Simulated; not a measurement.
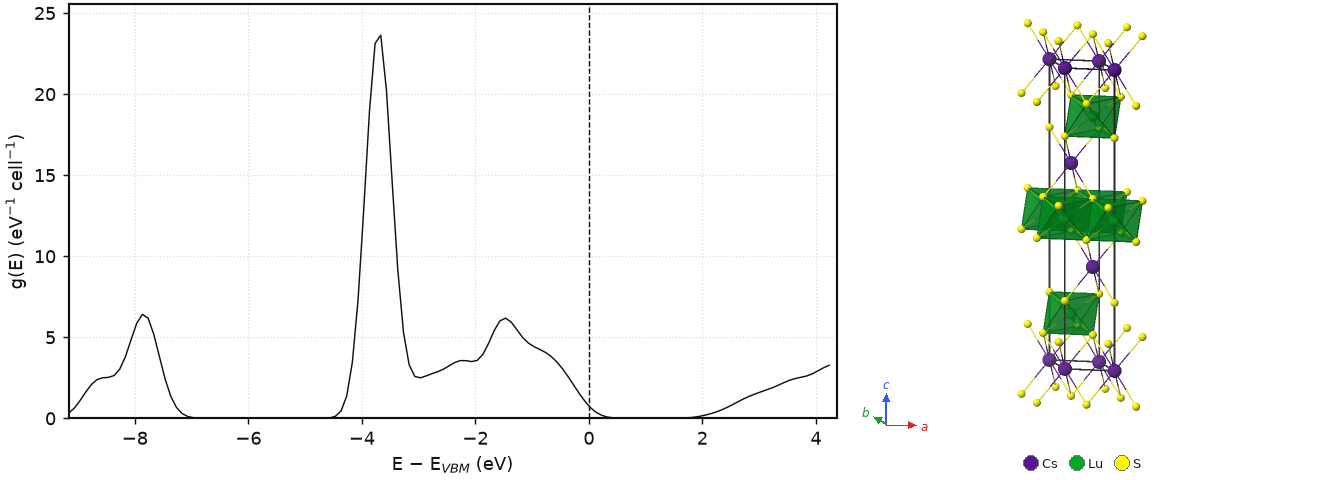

Density of states, beside the structure. Energies are counted from the top of the valence band. The DOS curve is built from the levels of the k mesh with Gaussians 0.55 eV wide, which also blur the band edges; ripples of that width can come from the mesh.

The material is CsLuS₂, space group R-3m, 4 atoms in the primitive cell, relaxed with r2SCAN; a = 3.999 Å, c = 24.101 Å (hexagonal axes).

Method: PBE, built-in PAW set, no spin polarisation, no spin-orbit coupling, 8×8×8 k mesh, 420 eV cutoff, Fermi-Dirac smearing of 0.02 eV.

Is there a gap at the Fermi level, and how wide?

Answer. There is a gap; over the k points computed it is 2.06 eV (indirect; the smallest direct gap on the k mesh is 2.76 eV).

Where is the tallest peak of the filled states in the window?

Answer. Within the window shown, the tallest peak of the filled states lies 3.7 eV under the valence-band top, at about 24 states per eV and cell.

Spin-orbit coupling is left out, which matters for Lu. LDA, GGA and most meta-GGA functionals understate gaps. Semilocal functionals put the filled 4f levels of Lu too high. The cell comes from a database of computed structures, and whether it is the stable form of this composition wasn't checked.

The PBE band structure behind this (4 atoms in its input) needed 19 s on 2 threads of Arm Neoverse N1. Command: `dft run input.yaml --threads 2 --pin off --max-ram 2211MiB --backend cpu --events-out ev --progress --plain --runs-dir out`. The host was shared, so the time is rough. The program was a development build.
